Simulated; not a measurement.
LaSb

Input file:

```
crystal:
  lattice:
    - [0.0, 3.245, 3.245]
    - [3.245, 0.0, 3.245]
    - [3.245, 3.245, 0.0]
  atoms:
    - { symbol: La, position: [0.0, 0.0, 0.0] }
    - { symbol: Sb, position: [0.5, 0.5, 0.5] }
hamiltonian:
  xc: { exchange: pbesol, correlation: pbesol, exx: { coeff: 0.25 } }
  pseudopotentials: { kind: paw_fr }
  dispersion: d4
magnetization:
  noncollinear: true
  spin_orbit: true
kpoints:
  mp_grid: { grid: [4, 4, 4] }
scf:
  occupations: { method: gaussian, width: 0.05 }
output:
  forces: true
  stress: true
  eigenvalues: true
  write_density: true
  write_potential: true
  elf: true
  volumetric_format: npy
```

Command:

```sh
dft run input.yaml --threads 2 --pin off --max-ram 5632MiB --backend cpu --events-out ev --progress --plain --runs-dir out
```

Below, planes, directions and counts refer to the conventional cell (a = 6.49 Å, b = 6.49 Å, c = 6.49 Å, α = 90.00°, β = 90.00°, γ = 90.00°).

Space group Fm-3m.

These are results of Kohn-Sham DFT of a periodic cell, PBEsol0 with D4, spin-orbit coupling, built-in PAW, not measurements.

> Predict the valence pseudo-density and electron localisation function between the atoms.

La–Sb (3.25 Å): ρ at the midpoint is about 0.2 e/Å³; the ELF peaks at about 0.60 in the valence shell of Sb, 1.3 Å from its nucleus, and drops to about 0.20 between the two atoms.

> Does the calculation give a band gap?

It has no gap at the Fermi level at this level of theory.

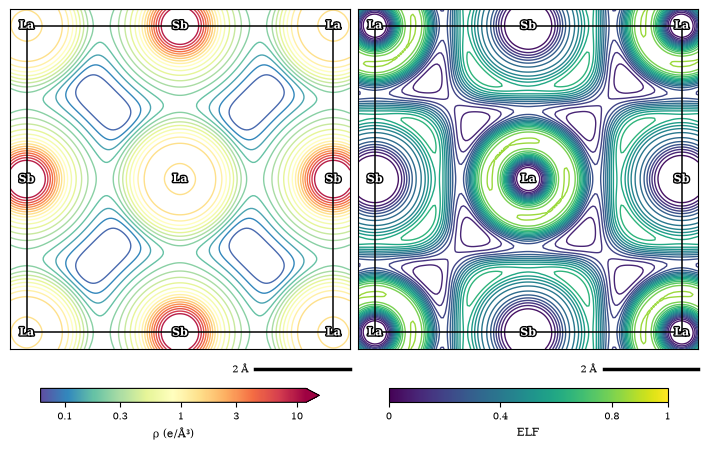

Computed valence pseudo-density and electron localisation function on the (100) plane of the conventional cell, in this order. 

Time and hardware: a run of the PBEsol0+D4 single point with spin-orbit coupling behind this (2 atoms in its input) took 94 s on 2 threads of AMD EPYC 9R45 (Zen 5), with a peak memory of 1.6 GiB. The host was shared with other jobs. The program was a development build.
